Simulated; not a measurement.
# NaMgAs: the cost of one run

Program: an electronic-structure code. Level of theory: DFT PBE, scalar-relativistic, plane waves, PAW. These are calculated values, not measurements.

1 further run of the same task is left out (set aside as unsound or not needed).

## 1. Starting point

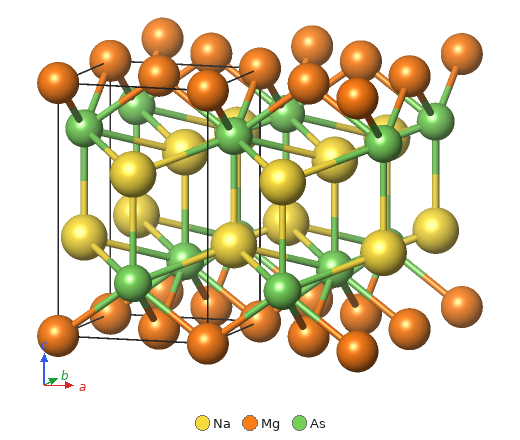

The starting structure, seen slightly off an axis (sodium yellow, magnesium orange, arsenic green). 2×2×1 cells are drawn. Atoms on the faces are drawn again on the opposite ones.

As a file:

```xyz
6
Lattice="4.4220 0.0000 0.0000 0.0000 4.4220 0.0000 0.0000 0.0000 7.1380" Properties=species:S:1:pos:R:3 pbc="T T T"
Na    2.2110    0.0000    4.6675
Na    0.0000    2.2110    2.4705
Mg    0.0000    0.0000    0.0000
Mg    2.2110    2.2110    0.0000
As    2.2110    0.0000    1.5946
As    0.0000    2.2110    5.5434
```

The structure comes from the Crystallography Open Database.

## 2. A distortion that keeps the symmetry

Against the listed cell: strain xx, yy, zz, yz, xz, xy = +6.0, +6.0, -3.0, +0.0, +0.0, +0.0 %; atoms moved by 0.25 Å root mean square, at most 0.33 Å.

The input, input.yaml:

```yaml
crystal:
  lattice:
    - [4.68749688, 0.0, 0.0]
    - [0.0, 4.68749688, 0.0]
    - [0.0, 0.0, 6.92414552]
  atoms:
    - { symbol: Na, position: [0.5, 0.0, 0.6074992361] }
    - { symbol: Na, position: [0.0, 0.5, 0.3925007639] }
    - { symbol: Mg, position: [0.0, 0.0, 0.0] }
    - { symbol: Mg, position: [0.5, 0.5, 0.0] }
    - { symbol: As, position: [0.5, 0.0, 0.1843235082] }
    - { symbol: As, position: [0.0, 0.5, 0.8156764918] }
basis:
  ecutwfc: 420
kpoints:
  mp_grid: { grid: [6, 6, 4] }
hamiltonian:
  xc: pbe
scf:
  occupations: { method: gaussian, width: 0.02 }
output:
  forces: true
  stress: true
  eigenvalues: true
```

Run with:

```console
$ dft run input.yaml --threads 1 --pin off --max-ram 1331MiB --backend cpu --events-out ev --progress --plain --runs-dir out
```

Q: Estimate wall time and peak memory on 1 thread of an Arm CPU, shared host.

About 19 s, with a peak of 0.44 GiB.
